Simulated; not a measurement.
**Run report: ZrSe₂, single-point calculation**

The run: single-point calculation of ZrSe₂ (P-3m1, 3 atoms in the cell). Method and program: DFT, r2SCAN, PAW with the program's default frozen-core files, scalar-relativistic; levels at fixed fractional wave vectors of a strained or displaced cell, no spin polarisation.

The structure derives from an entry of the Crystallography Open Database. It belongs to a series of runs on one base structure; here: unstrained, PAW files. Figures and captions count atoms from 1; the log counts them from 0 in places.

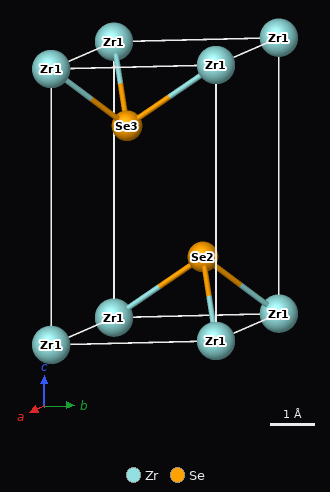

Figure 1. The input geometry (ball-and-stick view of the cell of the calculation, seen slightly off an axis; atoms are numbered from 1 in the order of the input). Near neighbours in the crystal (not all of them lie inside the picture): Zr has 6 Se at 2.70 Å; Se has 3 Zr at 2.70 Å.

### Results in brief

| quantity | value |
| --- | --- |
| outcome | converged |
| space group (tolerance 0.01 Å) | P-3m1 (164) |
| electrons treated | 44 |
| free energy | −15156.0181 eV |
| Fermi energy | 7.792 eV |
| gap on the k-point mesh | 0.76 eV |
| pressure | 0.02 GPa |
| largest force (length of the vector) | 0.001 eV/Å |
| hardware | 2 threads of Arm Neoverse V1, 24 GiB of memory available, shared host |
| wall time | 7.2 s (CPU time 14 s) |
| peak memory | 0.58 GiB |

### Input file
```yaml
crystal:
  lattice:
    - [3.80961799304, 0.0, 0.0]
    - [-1.90480899652, 3.29922596069, 0.0]
    - [0.0, 0.0, 6.41679553898]
  atoms:
    - { symbol: Zr, position: [0.0, 0.0, 0.0] }
    - { symbol: Se, position: [0.333333333333, 0.666666666667, 0.243411581041] }
    - { symbol: Se, position: [0.666666666667, 0.333333333333, 0.756588418959] }
kpoints:
  mp_grid: { grid: [8, 8, 4] }
scf:
  occupations: { method: fixed }
  convergence: { dr2_threshold: 1.0e-10 }
hamiltonian:
  xc: r2scan
  pseudopotentials: { kind: paw }
output:
  forces: true
  stress: true
  eigenstates:
    kpoints:
      - [0.0, 0.0, 0.0]
      - [0.5, -0.5, 0.5]
      - [0.0, 0.5, 0.5]
      - [0.5, 0.0, -0.5]
      - [0.0, 0.0, 0.5]
      - [-0.5, 0.0, 0.0]
      - [-0.5, 0.5, 0.0]
      - [0.0, -0.5, 0.0]
  eigenvalues: true
```

Launched with:
```bash
dft run input.yaml --threads 2 --pin off --max-ram 6144MiB --backend cpu --events-out ev --progress --plain --runs-dir out
```

### Output
```
Engine: dft, aarch64-unknown-linux-gnu
Pseudopotentials: kind: paw
Pseudopotential: Zr, paw, valence charge 12, recommended cutoff 500 eV (meta_gga), Zr.paw
Pseudopotential: Se, paw, valence charge 16, recommended cutoff 500 eV (meta_gga), Se.paw
Functional definition: r2SCAN
  parameter k0 = 0.174
  parameter k1 = 0.065
  parameter a1 = 4.9479
  exchange = r2scan_x(k0 = k0, k1 = k1, a1 = a1)
  correlation = r2scan_c
Crystal: 3 atoms, lattice volume = 80.651 Å³
Basis set: ecut = 500 eV, 2033 PW (Γ), exchange–correlation on 120×120×192 points (64 copies of the dense FFT grid, shifted against one another)
Bands: 27, of which v1, the nominal top of the filled ones, is band 22 counted from 1 (21 counted from 0)
Symmetry: 12 space group operations
Space group: P-3m1 (ITA 164), of the structure as read, at distance tolerance 4.3e-5 Å
k-points: 35 of 256
Non-local potential: Zr, projectors of the file, l = 0: 3, l = 1: 2, l = 2: 2, l = 3: 2
Non-local potential: Se, projectors of the file, l = 0: 2, l = 1: 2, l = 2: 3, l = 3: 1
PAW form: soft (Blöchl's): semilocal exchange-correlation on the pseudo side does not see the compensation charge
PAW frozen core: Zr, regenerated for the run's functional (the file was generated under x = pbe(κ = 0.804, μ = 0.2195149727645171), c = pbe(β = 0.06672455060314922))
PAW frozen core: Se, regenerated for the run's functional (the file was generated under x = pbe(κ = 0.804, μ = 0.2195149727645171), c = pbe(β = 0.06672455060314922))
PAW one-centre angular grid: Zr, 590 points (default); XC on 160 Gauss nodes
PAW one-centre angular grid: Se, 590 points (default); XC on 160 Gauss nodes
Initial density: superposition of atomic densities (neutral atoms: chi_scale 0, normalization atom), corrected by the library's trained network
Initial wavefunctions: pseudopotential atomic-orbital guess
Functional: x = r2scan, c = r2scan; τ floored in thin density (d = 2e-4 eV/Å³)
SCF iter   1: F=—  HF=-15156.031550 eV  |F-HF|=—  |Δ(HF+E_count)|=         —  Δρ=1.00e-2  dr2=2.42e-1  dr2_τ=2.29e-2  ethr=1.77e-3  ⟨swp⟩=4.1  Hψ=3110  notcnv=0  defer=74
preconditioner: auto → Resta (q_TF=auto, 2.466 Å⁻¹)  ε∞=4.8  [insulator: Δε(μ)=0.971 eV  Ē_g=8.511 eV  n_scr=22 (ndim 8)  ℏωp=16.5 eV  f_vac=0.108  ε∞_Penn≈4.8]
SCF iter   2: F=—  HF=-15156.015511 eV  |F-HF|=—  |Δ(HF+E_count)|=   1.60e-2  Δρ=2.95e-3  dr2=6.43e-3  dr2_τ=4.81e-3  ethr=5.51e-4  ⟨swp⟩=2.4  Hψ=1488  notcnv=0  defer=102
SCF iter   3: F=—  HF=-15156.017535 eV  |F-HF|=—  |Δ(HF+E_count)|=   2.02e-3  Δρ=1.59e-3  dr2=1.53e-3  dr2_τ=8.85e-5  ethr=1.46e-5  ⟨swp⟩=2.1  Hψ=1751  notcnv=0  defer=104
SCF iter   4: F=—  HF=-15156.018043 eV  |F-HF|=—  |Δ(HF+E_count)|=   5.07e-4  Δρ=4.96e-4  dr2=1.45e-4  dr2_τ=7.88e-6  ethr=3.48e-6  ⟨swp⟩=2.1  Hψ=1253  notcnv=0  defer=105
SCF iter   5: F=—  HF=-15156.018101 eV  |F-HF|=—  |Δ(HF+E_count)|=   5.87e-5  Δρ=1.04e-4  dr2=1.18e-5  dr2_τ=6.06e-7  ethr=3.30e-7  ⟨swp⟩=3.0  Hψ=1749  notcnv=0  defer=58
SCF iter   6: F=—  HF=-15156.018107 eV  |F-HF|=—  |Δ(HF+E_count)|=   5.21e-6  Δρ=2.46e-5  dr2=4.68e-7  dr2_τ=3.30e-8  ethr=2.68e-8  ⟨swp⟩=2.0  Hψ=1190  notcnv=0  defer=35
SCF iter   7: F=—  HF=-15156.018106 eV  |F-HF|=—  |Δ(HF+E_count)|=   3.56e-7  Δρ=4.53e-6  dr2=4.62e-8  dr2_τ=2.33e-9  ethr=1.06e-9  ⟨swp⟩=2.4  Hψ=1670  notcnv=0  defer=35
SCF iter   8: F=—  HF=-15156.018106 eV  |F-HF|=—  |Δ(HF+E_count)|=   9.98e-9  Δρ=1.08e-6  dr2=1.02e-9  dr2_τ=2.53e-11  ethr=1.05e-10  ⟨swp⟩=2.2  Hψ=1274  notcnv=0  defer=35
SCF iter   9: F=-15156.018106 eV  HF=-15156.018106 eV  |F-HF|=2.00e-11  |Δ(HF+E_count)|=   1.02e-9  Δρ=2.33e-7  dr2=5.98e-11  dr2_τ=1.50e-12  ethr=1.00e-12  ⟨swp⟩=10.2  Hψ=4343  notcnv=0
SCF 1 converged in 9 iterations: F = -15156.018106 eV  dr2 = 5.98e-11
  greatest PAW one-centre occupation: 1.000 electrons in one spin orbital (limit 2), on the Se atom at site 2 (counted from 0), in its partial waves of l = 2
NSCF: frozen V_eff on 8 k-points
SCF converged after 9 iterations
Free energy (F): -15156.018106 eV
Harris-Foulkes:  -15156.018106 eV  (|F-HF|=2.00e-11)
Internal energy: -15156.018106 eV  (E = F + TS)
E sigma→0 (E₀):  -15156.018106 eV
Fermi energy:    7.792472 eV
--- Per-component energies (eV) ---
  E_band       = -959.413072
  E_kinetic    = 569.304668
  E_local      = -6109.606888  (includes V_loc(G=0)·N_el)
  E_nonlocal   = -1114.131129
  E_hartree    = 2880.344507
  E_xc         = -353.454351
  E_vxc        = -423.626525  (∫ρ·V_xc dr)
  E_paw        = -6819.449664  (= ΣΔE_a)
  E_vpaw       = 335.302267  (= ΣTr[D̂ρ^β])
  E_aug_tail   = -0.000408  (compensation charges beyond the density's cutoff)
  E_vtau       = 22.655863  (kinetic-family band-sum trace: ∫τ·v_τ [+ j·A + Jᵃ·Aᵃ] dr)
  E_ewald      = -4205.330558
  E_core_change = -3.694282  (= ΣΔE_core)
  E_smearing   = -0.000000  (= −TS)
  E_closure    = -0.000000  (closes the sum)
  Σ components = -15156.018106   (vs F -15156.018106, Δ=0.00e0)
--- Forces (eV/Å), atoms counted from 1 ---
  atom   1  Zr     0.00000000    -0.00000000    -0.00000000
  atom   2  Se     0.00000000    -0.00000000    -0.00110293
  atom   3  Se     0.00000000     0.00000000     0.00110293
  max |Σ_I F_I| component: 2.31e-18 eV/Å
--- Stress (GPa, compression-positive) ---
        0.031704      -0.000000       0.000000
        0.000000       0.031704       0.000000
        0.000000      -0.000000      -0.005322
  P = ⅓ Tr σ = 0.0194 GPa (0.194 kbar)
--- Band table (eV; the first three rows and the last of 35) ---
  k-point 0: bands = ["-43.3518", "-39.6994", "-39.6994", "-39.6994", "-39.6994", "-39.6925", "-39.6923", "-39.6914", "-39.6914", "-39.6911", "-39.6911", "-20.6771", "-20.5700", "-20.5700", "-5.6950", "-4.5144", "3.2868", "5.1134", "5.1134", "7.6710", "7.7925", "7.7925", "9.2218", "9.2218", "9.7730", "12.4913", "12.4913"]
  k-point 1: bands = ["-43.3518", "-39.6995", "-39.6995", "-39.6993", "-39.6993", "-39.6924", "-39.6923", "-39.6914", "-39.6914", "-39.6911", "-39.6911", "-20.6772", "-20.5700", "-20.5700", "-5.6135", "-4.6368", "3.6550", "5.1291", "5.1291", "6.8269", "7.7358", "7.7358", "9.2132", "9.2132", "10.0425", "12.6257", "12.6257"]
  k-point 2: bands = ["-43.3518", "-39.6995", "-39.6995", "-39.6992", "-39.6992", "-39.6924", "-39.6923", "-39.6914", "-39.6914", "-39.6911", "-39.6911", "-20.6773", "-20.5700", "-20.5700", "-5.5075", "-4.7825", "4.2118", "5.1453", "5.1453", "5.9429", "7.6802", "7.6802", "9.2042", "9.2042", "10.1755", "12.7660", "12.7660"]
  k-point 34: bands = ["-43.3404", "-39.6995", "-39.6994", "-39.6993", "-39.6968", "-39.6920", "-39.6920", "-39.6911", "-39.6911", "-39.6909", "-39.6908", "-20.7177", "-20.6672", "-20.6270", "-4.6082", "-4.4625", "3.8770", "4.2196", "4.8906", "5.4178", "5.6985", "6.0866", "9.7111", "10.5127", "10.5956", "12.4819", "13.3057"]
```

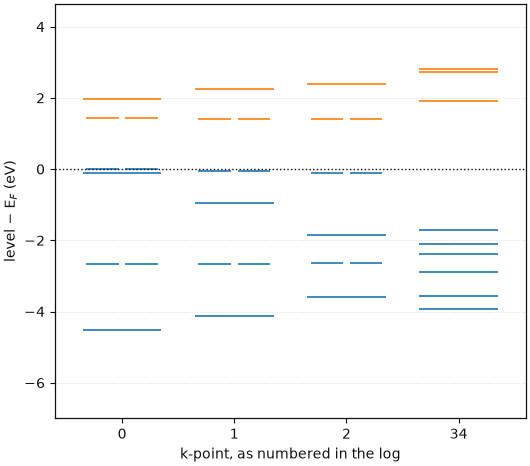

Figure 2. Kohn–Sham levels near the Fermi level (dotted) at the few k-points that the log prints; levels within 0.02 eV of each other stand side by side. Among these points the highest filled and lowest empty levels are 1.41 eV apart; the gap on the full mesh, 0.76 eV, has an edge at a point that isn't printed.
